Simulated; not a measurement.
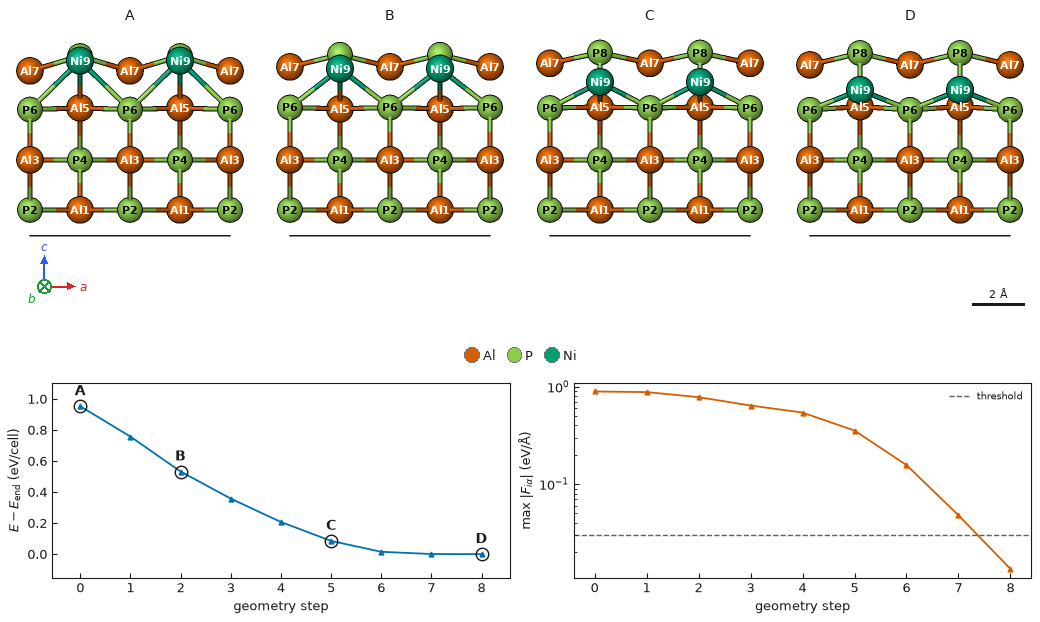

Frames of a constrained relaxation of a slab of composition Al₄NiP₄ (cut from the F-43m phase), marked on the history of the run. A ball-and-stick model of the 2 × 1 repeat of the cell, outlined in the plane, without the vacuum, seen along the b axis.

Case: Ni put at a hollow Al-P-Al site. The slab is the (1 1 0) face of AlP with Ni on it. 4 atoms are held fixed.

All numbers below come from DFT r2SCAN, scalar-relativistic, plane waves, PAW. (plane-wave cutoff 500 eV; k-point mesh 7 × 5 × 1; occupations gaussian; smearing width 0.05 eV; collinear spin; dipole correction; atoms relaxed in a fixed cell; force threshold 0.03 eV/Å; at most 70 steps)

Q: Describe the path.

A: Over 8 geometry steps the energy falls by 0.953 eV per cell of the calculation. Largest force component left free by the constraints: 0.89 eV/Å at the start, 0.013 eV/Å at the end. The atom that moves furthest is Ni9 (1.27 Å at 26° to the normal (−c side)). Largest moves by element: Ni 1.27 Å, Al 0.24 Å, P 0.12 Å. The lattice vectors keep their values. Among the contacts that change: P8–Ni9 2.910 → 3.784 Å, P6–Ni9 2.726 → 2.263 Å, P8–Ni9 (another image) 2.580 → 2.438 Å, Al7–Ni9 2.453 → 2.318 Å. Among the angles between lasting bonds that change: P6–Ni9–Al7 121.2° → 175.1°, P4–Al5–Ni9 172.0° → 136.8°, Al5–P8–Ni9 117.6° → 83.3°. The program noted that the starting moments weren't kept. The run took 8.5 min on 2 threads of Intel(R) Xeon(R) 6975P-C (Granite Rapids), on a shared host, peak memory 1.9 GiB. From step 0 to 2: Ni9 moves most (0.34 Å), energy −0.420 eV per cell of the calculation. From step 2 to 5: Ni9 moves most (0.58 Å), energy −0.447 eV per cell of the calculation. From step 5 to 8: Ni9 moves most (0.34 Å), energy −85.5 meV per cell of the calculation.

```tsv
step	E − E(0), meV/atom	largest force component, eV/Å
0	0.00	0.8933
1	-21.72	0.8803
2	-46.72	0.7810
3	-66.08	0.6409
4	-82.85	0.5427
5	-96.39	0.3544
6	-104.18	0.1569
7	-105.79	0.0479
8	-105.88	0.0135
```

Limits of the set-up: the periodic images lie only 3.9 Å apart, so the values are limited by the cell's size.
